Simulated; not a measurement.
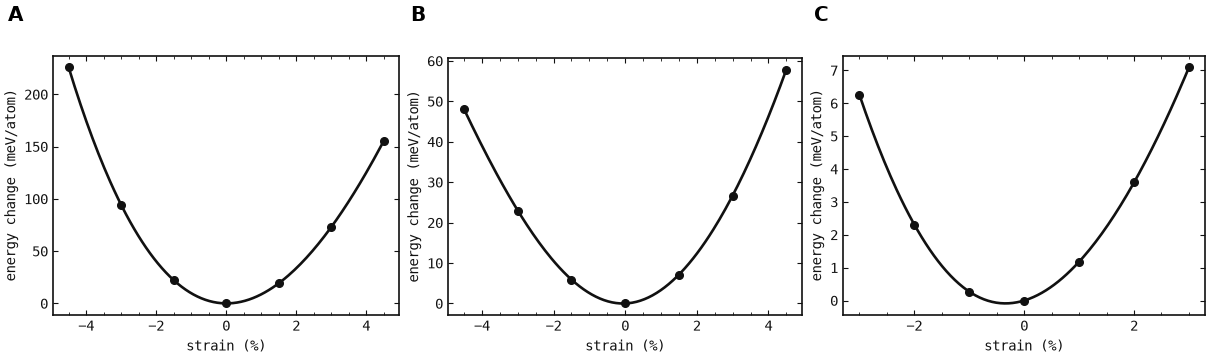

Each panel shows the energy change against strain for one of these solids: SbPt, P6_3/mmc (No. 194), 20.6 Å³/atom, strain kind biaxial ab; TiSb₂, I4/mcm (No. 140), 21.0 Å³/atom, strain kind uniaxial c; YPt₃, Pm-3m (No. 221), 16.8 Å³/atom, strain kind isotropic.

Calculation: energy, stress and cell of a relaxed crystal along a series of strains, atoms and what the cell freedom names relaxed within the symmetry; stress is positive in compression; plane waves with PAW datasets, Γ-centred k mesh; energies extrapolated to zero smearing. Level: PBEsol, no spin polarisation.

### Which panel belongs to which solid?

A is YPt₃ (energy change from 0 meV/atom to 226 meV/atom); B is SbPt (energy change from 0.00 meV/atom to 57.85 meV/atom); C is TiSb₂ (energy change from 0.00 meV/atom to 7.09 meV/atom).

For SbPt, limits of the calculation: given cell holds a small stress on this mesh.

For TiSb₂, limits of the calculation: given cell holds a small stress on this mesh.

For YPt₃, limits of the calculation: no spin polarisation, a magnetic state may lie lower.

Wall time of the runs with 4 to 12 atoms in the input: PBEsol single point (9 runs), 3.4 to 66 s each; PBEsol cell relaxation (12 runs), 36 s to 2.7 min each. They ran on one thread of various AMD EPYC, Arm Neoverse and Intel Xeon processors. The times give a sense of scale, and aren't a controlled comparison. The hosts were shared, and the program was a development build.
